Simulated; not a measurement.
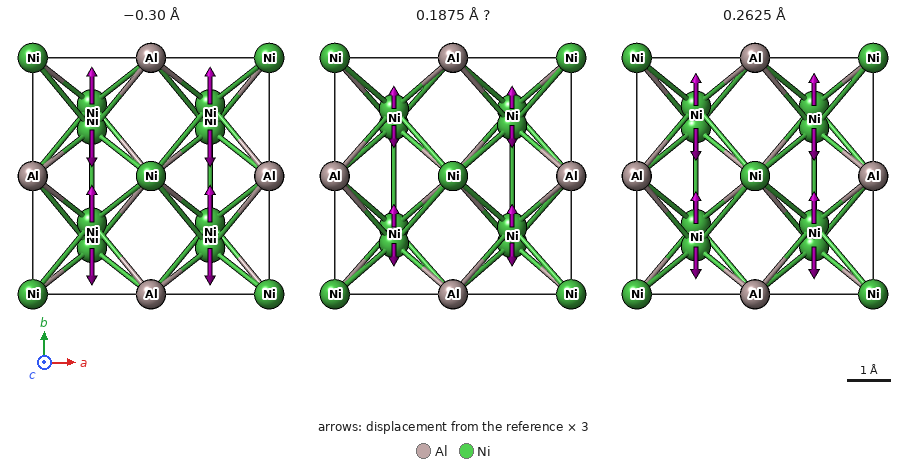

A scan of solid AlNi3 (Fm-3m): a normal mode at the zone centre (one arbitrary combination within a set of 3 degenerate modes) is frozen in with the cell fixed, the amplitude being the largest displacement of an atom. The picture is a ball-and-stick view of the conventional cell (4 times the calculation's cell), seen along the c axis. Purple arrows: displacements from the reference. Lengths and directions refer to the drawn axes.

The calculation used DFT PBEsol, scalar-relativistic, plane waves, PAW. (plane-wave cutoff 420 eV; k-point mesh 14 × 14 × 14; occupations gaussian; smearing width 0.15 eV; no spin polarisation). Energies (free energies at the smearing named) are counted from the relaxed crystal.

```tsv
largest displacement (Å)	energy change (meV/cell)
−0.3000	936
−0.1500	189
0.0000	0
0.0375	11
0.0750	44
0.1125	103
0.1875	?
0.2250	466
0.2625	671
```

Fill in the missing row.

A straight line between the two neighbours gives 345 meV/cell. A cubic through the four nearest rows (0.0750, 0.1125, 0.2250, 0.2625) gives, with Lagrange weights, (−0.2000)(44) + (0.5000)(103) + (1.0000)(466) + (−0.3000)(671) = 307 meV/cell. The calculation gives 308 meV/cell, so the cubic is 1 meV/cell too low and the straight line 37 meV/cell too high, as the curve bends upwards here.

The whole profile:

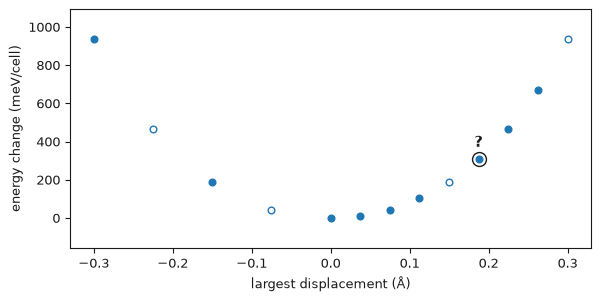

Limits of the set-up: an element that often carries a moment was run without spin polarisation.

Wall-clock times, where recorded: PBEsol single point (9 runs, 4 atoms), 5 to 19 s each on 1 to 2 threads; PBEsol phonon run, 70 s on 2 threads. They ran on Intel Xeon 6975P-C (Granite Rapids) or Intel Xeon Platinum 8488C (Sapphire Rapids). The times give a sense of scale, and aren't a controlled comparison. The hosts were shared, so the times are rough. The program was a development build.
